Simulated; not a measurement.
# Calculations on Sn$_{2}$Pt

**1. Relaxation**

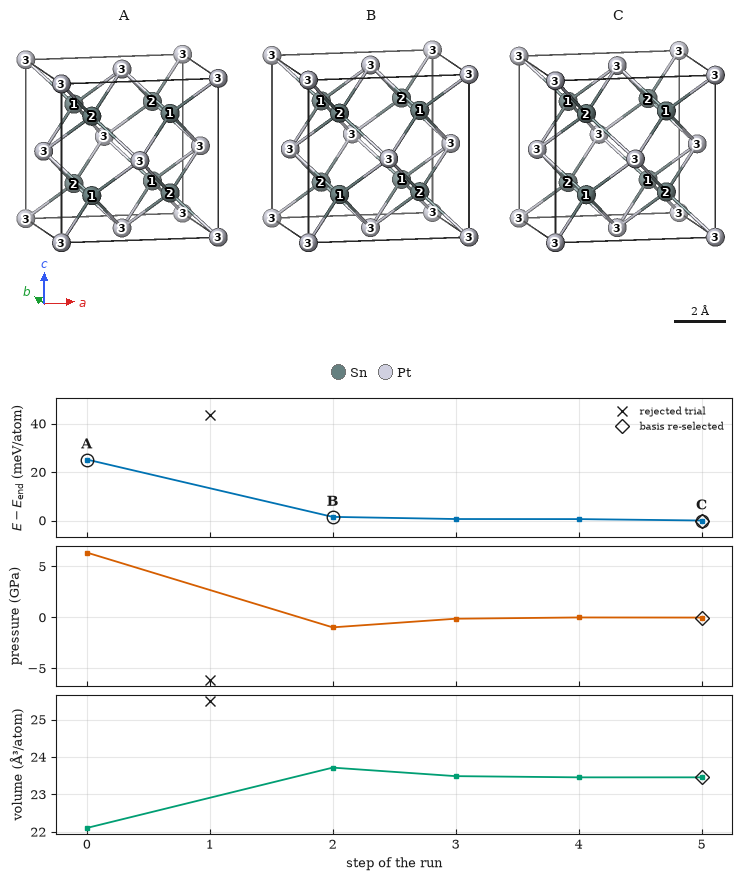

Frames of a relaxation of solid Sn₂Pt (set up in Fm-3m), marked on the history of the run. The picture is a ball-and-stick view of the conventional cell (4 times the calculation's cell), seen slightly off an axis. Lengths and directions refer to the drawn axes.

Method: DFT PBE, scalar-relativistic, plane waves, PAW. Settings: plane-wave cutoff 420 eV; k-point mesh 12 × 12 × 12; occupations gaussian; smearing width 0.1 eV; no spin polarisation; cell and atoms relaxed; force threshold 0.005 eV/Å; at most 80 steps.

What happens along the run?

Answer. No atom moves by more than 0.005 Å relative to the cell. Cell: a = b = c 6.425 → 6.553 Å (+2.0 %). Volume +6.1 %. Among the contacts that change: Sn1–Pt3 2.782 → 2.838 Å. The space group stays Fm-3m (No. 225). The energy falls by 25.2 meV per atom in 3 accepted moves (5 points after the start). All forces vanish by symmetry, so only the cell relaxes. Pressure: 6.36 GPa at the start and −0.01 GPa at the end. The line search rejected the trial step at point 1 of the run, counted from 0. The SCF was repeated once at an unchanged geometry on a basis and grid sized afresh for the cell, which shifted the energy by 0.6 meV per atom at most. Energy changes below include the shifts from bases selected anew. From step 0 to 2: volume +7.3 %, energy −23.7 meV per atom. From step 2 to 5: volume −1.1 %, energy −1.5 meV per atom.

**2. Relaxation**

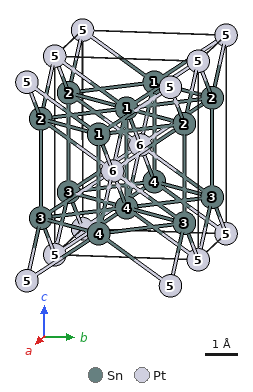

This is the input geometry for a relaxation of crystalline Sn₂Pt (set up in I4/mmm). A ball-and-stick model of the cell of the calculation, repeated 2 × 1 × 1 with one cell outlined, seen slightly off an axis.

Case: biaxial strain in the a-b plane of +1.5 %; c and atoms relaxed.

Computed with DFT PBE, scalar-relativistic, plane waves, PAW.

Input
```yaml
crystal:
  lattice:
    - [3.3258965646, 3.3258965646, 0.0]
    - [-3.3258965646, 3.3258965646, 0.0]
    - [0.0, 0.0, 6.4945093509]
  atoms:
    - { symbol: Sn, position: [0.0, 0.5, 0.75] }
    - { symbol: Sn, position: [0.5, 0.0, 0.75] }
    - { symbol: Sn, position: [0.5, 0.0, 0.25] }
    - { symbol: Sn, position: [0.0, 0.5, 0.25] }
    - { symbol: Pt, position: [0.0, 0.0, 0.0] }
    - { symbol: Pt, position: [0.5, 0.5, 0.5] }
basis:
  ecutwfc: 420
kpoints:
  mp_grid: { grid: [8, 8, 6] }
hamiltonian:
  xc: pbe
scf:
  occupations: { method: gaussian, width: 0.1 }
output:
  forces: true
  stress: true
  eigenvalues: true
relax:
  adjacent_minimum: "off"
  f_tol: 0.008
  max_steps: 40
  cell: { stress_tol: 0.015, fix: [a, b, gamma] }
```

Launched with:
```bash
dft run input.yaml --threads 1 --pin off --max-ram 1331MiB --backend cpu --events-out ev --progress --plain --runs-dir out
```

Question: What does the optimiser find from here?

Answer: No atom moves by more than 0.005 Å relative to the cell. Cell: a = b unchanged at 4.704 Å, c 6.495 → 6.465 Å (−0.5 %). Volume −0.5 %. Near-neighbour distances that change, for instance: Sn1–Sn4 3.247 → 3.232 Å, Sn1–Pt5 2.858 → 2.854 Å. Over 2 accepted moves (3 points after the start) the energy falls by 1.3 meV per cell of the calculation. All forces vanish by symmetry, so only the cell relaxes. Pressure: −1.86 GPa at the start and −1.46 GPa at the end. At 1 point the geometry stayed and the basis and grid were re-selected for the new cell (energy shift of 0.3 meV per cell of the calculation at most each time). The run took of the order of 40 core-seconds on a shared host.

**3. Series**

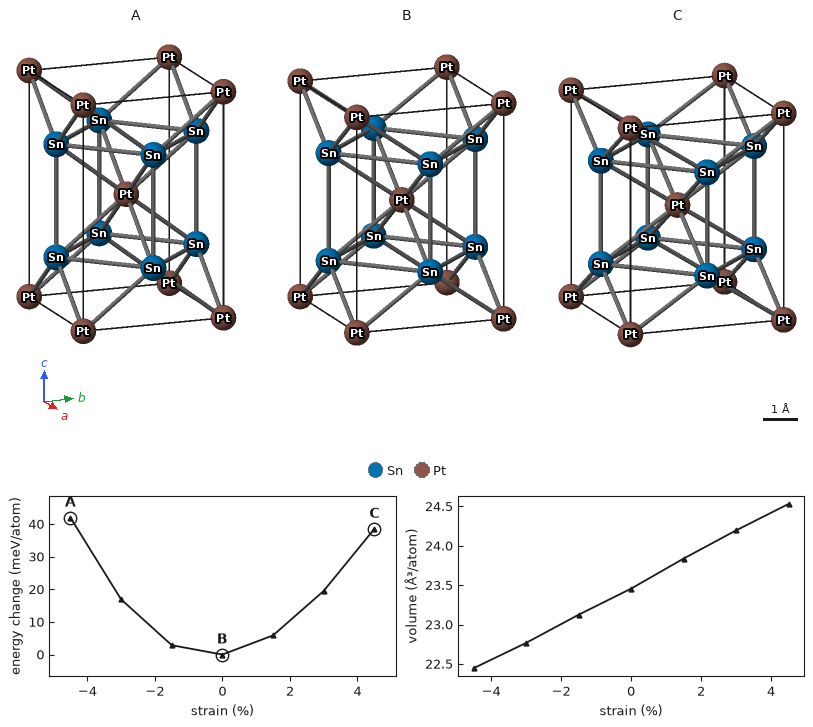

Members of a series of calculations on a crystal of Sn2Pt (set up in Fm-3m), marked on the first curve. A ball-and-stick model of the cell of the calculation, seen slightly off an axis.

These are results of DFT PBE, scalar-relativistic, plane waves, PAW, not measurements. Set-up: plane-wave cutoff 420 eV; k-point mesh 8 × 8 × 6; occupations gaussian; smearing width 0.1 eV; no spin polarisation.

Question: Describe the series.

Answer: Biaxial strain in the a–b plane, c and atoms relaxed. A (strain −4.5 %): energy change 42.0 meV/atom, volume 22.44 Å³ per atom. B (strain 0.0 %): energy change 0.0 meV/atom, volume 23.46 Å³ per atom. C (strain 4.5 %): energy change 38.5 meV/atom, volume 24.53 Å³ per atom. The rest compares A with C. Cell: a = b 4.425 → 4.843 Å (+9.4 %), c 6.876 → 6.276 Å (−8.7 %). Volume +9.3 %. Among the bonded contacts that change: Sn–Sn 3.438 → 3.138 Å, Sn–Sn 3.129 → 3.424 Å, Pt–Sn 2.802 → 2.885 Å.

Hardware for the timed runs behind this: one thread (processor not recorded). The program was a development build.
